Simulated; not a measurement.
**Single-point calculation of VInO₄**

VInO₄ (Cmcm, 12 atoms in the cell), computed with DFT, PBE, plane waves, PAW.

The structure derives from an entry of the Crystallography Open Database. The run did not end well.

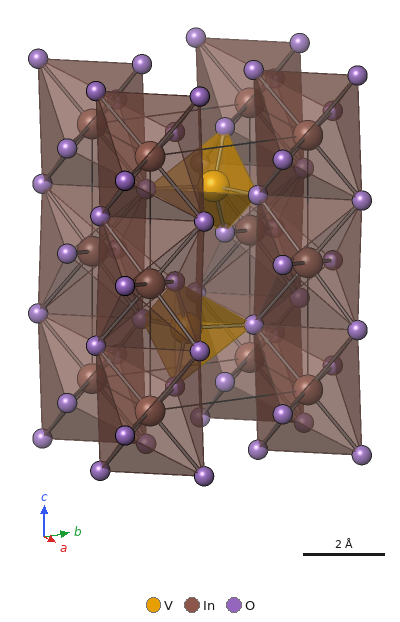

The structure (polyhedral view of the cell of the calculation, seen slightly off an axis; polyhedra are completed across the faces of the cell).

Input:
```yaml
crystal:
  lattice:
    - [2.798302175, -4.14624409, 0.0]
    - [2.798302175, 4.14624409, 0.0]
    - [0.0, 0.0, 6.39944768]
  atoms:
    - { symbol: V, position: [0.63742, 0.36258, 0.25] }
    - { symbol: V, position: [0.36258, 0.63742, 0.75] }
    - { symbol: In, position: [0.0, 0.0, 0.0] }
    - { symbol: In, position: [0.0, 0.0, 0.5] }
    - { symbol: O, position: [0.7497, 0.2503, 0.0434] }
    - { symbol: O, position: [0.2503, 0.7497, 0.5434] }
    - { symbol: O, position: [0.2503, 0.7497, 0.9566] }
    - { symbol: O, position: [0.7497, 0.2503, 0.4566] }
    - { symbol: O, position: [0.7806, 0.738, 0.25] }
    - { symbol: O, position: [0.2194, 0.262, 0.75] }
    - { symbol: O, position: [0.738, 0.7806, 0.75] }
    - { symbol: O, position: [0.262, 0.2194, 0.25] }
  symmetry: { detect: false }
basis:
  ecutwfc: 420
  precision: f64
kpoints:
  mp_grid: { grid: [6, 6, 4] }
hamiltonian:
  xc: pbe
scf:
  occupations: { method: gaussian, width: 0.02 }
  eigensolver: { kind: davidson }
output:
  forces: true
  eigenvalues: true
  stress: true
```

Run as:
```bash
dft run input.yaml --threads 2 --pin off --max-ram 3584MiB --backend cpu --events-out ev --progress --plain --runs-dir out
```

What the program printed:
```
Engine: dft, aarch64-unknown-linux-gnu
Pseudopotentials: kind: paw
Pseudopotential: V, paw, valence charge 13, recommended cutoff 420 eV (normal), V.paw
Pseudopotential: In, paw, valence charge 13, recommended cutoff 420 eV (normal), In.paw
Pseudopotential: O, paw, valence charge 6, recommended cutoff 420 eV (normal), O.paw
Functional definition: PBE
  parameter kappa = 0.804
  parameter beta = 0.06672455060314922
  exchange = pbe_x(kappa = kappa, mu = beta*pi^2/3)
  correlation = pbe_c(beta = beta)
Crystal: 12 atoms, lattice volume = 148.498 Å³
Basis set: ecut = 420 eV, 2929 PW (Γ), exchange–correlation on 72×72×90 points (8 copies of the dense FFT grid, shifted against one another)
Bands: 62, of which v1, the nominal top of the filled ones, is band 50 counted from 1 (49 counted from 0)
Symmetry: 1 space group operations
k-points: 76 of 144 (time reversal used)
Non-local potential: V, projectors of the file, l = 0: 3, l = 1: 2, l = 2: 3, l = 3: 1
Non-local potential: In, projectors of the file, l = 0: 2, l = 1: 2, l = 2: 2, l = 3: 2
Non-local potential: O, projectors of the file, l = 0: 2, l = 1: 2, l = 2: 1
PAW form: soft (Blöchl's): semilocal exchange-correlation on the pseudo side does not see the compensation charge
PAW one-centre angular grid: V, 590 points (default); XC on 64 Gauss nodes
PAW one-centre angular grid: In, 590 points (default); XC on 64 Gauss nodes
PAW one-centre angular grid: O, 110 points (default); XC on 64 Gauss nodes
Initial density: superposition of atomic densities (neutral atoms: chi_scale 0, normalization atom), corrected by the library's trained network
Initial wavefunctions: pseudopotential atomic-orbital guess
Functional: x = pbe(κ = 0.804, μ = 0.2195149727645171), c = pbe(β = 0.06672455060314922)
SCF iter   1: F=—  HF=-21563.747714 eV  |F-HF|=—  |Δ(HF+E_count)|=         —  Δρ=2.15e-3  dr2=4.09e-3  ethr=1.77e-3  ⟨swp⟩=5.9  Hψ=20413  notcnv=0
preconditioner: auto → Resta (q_TF=auto, 2.554 Å⁻¹)  ε∞=5.8  [insulator: Δε(μ)=3.571 eV  Ē_g=12.701 eV  σ=0.020 eV  W_gap=1.00  n_scr=44 (ndim 8)  ℏωp=27.9 eV  f_vac=0.090  D(μ)=0.00/eV (n_scr^D=0)  ε∞_Penn≈5.8]
SCF iter   2: F=—  HF=-21563.754696 eV  |F-HF|=—  |Δ(HF+E_count)|=   6.98e-3  Δρ=1.15e-3  dr2=9.37e-4  ethr=4.09e-6  ⟨swp⟩=5.6  Hψ=17919  notcnv=0  defer=45
SCF iter   3: F=—  HF=-21563.755785 eV  |F-HF|=—  |Δ(HF+E_count)|=   1.09e-3  Δρ=7.44e-4  dr2=7.68e-4  ethr=9.37e-7  ⟨swp⟩=4.0  Hψ=10270  notcnv=0
automatic band count: iteration 3 solves 57 bands in place of 62: the levels show a gap, and the empty bands left out lie too high to hold charge; the band table lists the bands solved (type scf.n_extra_bands for more)
SCF iter   4: F=—  HF=-21563.755752 eV  |F-HF|=—  |Δ(HF+E_count)|=   3.31e-5  Δρ=2.92e-4  dr2=1.43e-4  ethr=7.68e-7  ⟨swp⟩=4.0  Hψ=9540  notcnv=0
iter 5 solved again at ethr=1.34e-8 eV; its pass at ethr=1.43e-7 eV (dr2=1.34e-5 eV) is discarded
SCF iter   5: F=—  HF=-21563.755767 eV  |F-HF|=—  |Δ(HF+E_count)|=   1.42e-5  Δρ=9.69e-5  dr2=1.18e-5  ethr=1.34e-8  ⟨swp⟩=3.3  Hψ=17706  notcnv=0
eigensolver tolerance schedule: the retry pair's looser diagonalisation over-reported the residual by 0.14 of it (diagonalisation noise at 0.15 of the residual, at the tolerance the schedule requests for it); recorded, not acted on — ethr = c·dr2/N_el stays at c = 1.0e-1
SCF iter   6: F=—  HF=-21563.755956 eV  |F-HF|=—  |Δ(HF+E_count)|=   1.89e-4  Δρ=3.03e-5  dr2=1.17e-6  ethr=1.18e-8  ⟨swp⟩=3.7  Hψ=10146  notcnv=0
SCF iter   7: F=—  HF=-21563.755956 eV  |F-HF|=—  |Δ(HF+E_count)|=   5.26e-7  Δρ=1.42e-5  dr2=2.50e-7  ethr=1.17e-9  ⟨swp⟩=4.0  Hψ=10711  notcnv=0
SCF iter   8: F=—  HF=-21563.755956 eV  |F-HF|=—  |Δ(HF+E_count)|=   6.38e-8  Δρ=8.97e-6  dr2=1.23e-7  ethr=2.50e-10  ⟨swp⟩=3.9  Hψ=10238  notcnv=0
```

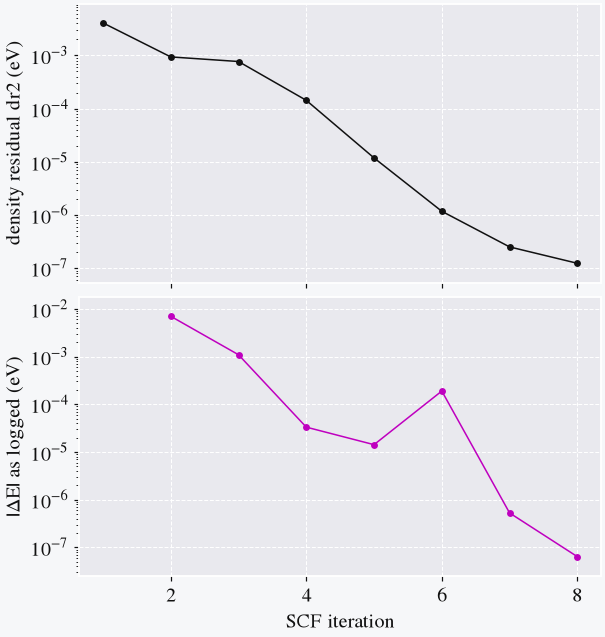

Convergence of the self-consistent field: density residual dr2 and size of the energy change against the SCF iteration. The run ended after 8 iterations.

Outcome:

- outcome: stopped at the time limit
- space group (tolerance 0.01 Å): Cmcm (63)
- hardware: 2 threads of Arm Neoverse V1, 24 GiB of memory available, shared host
- wall time: 73 s (CPU time 2.4 min)
- peak memory: 0.62 GiB

What went wrong:

Settings chosen away from the usual ones: scf.eigensolver.kind set to davidson; basis.precision set to f64; crystal.symmetry set to {"detect": false}. The run was cut off by its time limit, so the output is incomplete.
